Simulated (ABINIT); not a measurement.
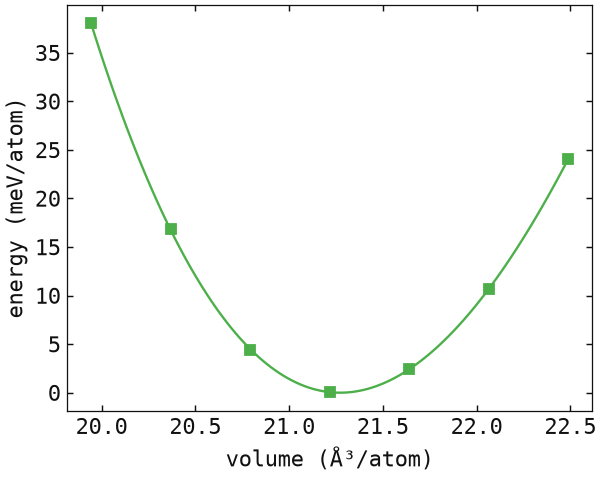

The plot gives the computed energy against volume.

Method: plane-wave DFT, no spin polarisation; energies at scaled volumes of the given cell, shape and fractions fixed, counted from the fit's minimum, third-order Birch-Murnaghan fit (ABINIT 10.8.3). Level: PBEsol.

Q: For which of these solids was it computed?
A. SnO₂, Pa-3 (No. 205)
B. W, Pbcm (No. 57)
C. Sn₂Ir, Fm-3m (No. 225)

A: C, Sn₂Ir: energy from 0.04 meV/atom to 38.02 meV/atom, V0 21.27 Å³/atom, B0 126 GPa. The others give: W, energy from 0 meV/atom to 126 meV/atom, V0 16.23 Å³/atom, B0 300 GPa; SnO₂, energy from 0.02 meV/atom to 64.25 meV/atom, V0 11.1 Å³/atom, B0 215 GPa.

For Sn₂Ir, limits of the calculation: pressures at fixed basis lie under the slope of the energies.

For SnO₂, limits of the calculation: pressures at fixed basis lie under the slope of the energies; shape and atomic fractions are frozen while scaling, which makes layered, chain and framework solids too stiff.

For W, limits of the calculation: pressures at fixed basis lie under the slope of the energies; shape and atomic fractions are frozen while scaling, which makes layered, chain and framework solids too stiff.

Cost: 3 timed runs behind this (PBEsol equation of state; inputs of 3 to 12 atoms) took 6.9 to 11 min of wall time each, on 1 to 4 threads or MPI ranks of Arm Neoverse V1 or Arm Neoverse V2. Launch command of the longest: `abinit run.abi > log 2>&1`. The hosts were shared with other jobs, which can slow a run.
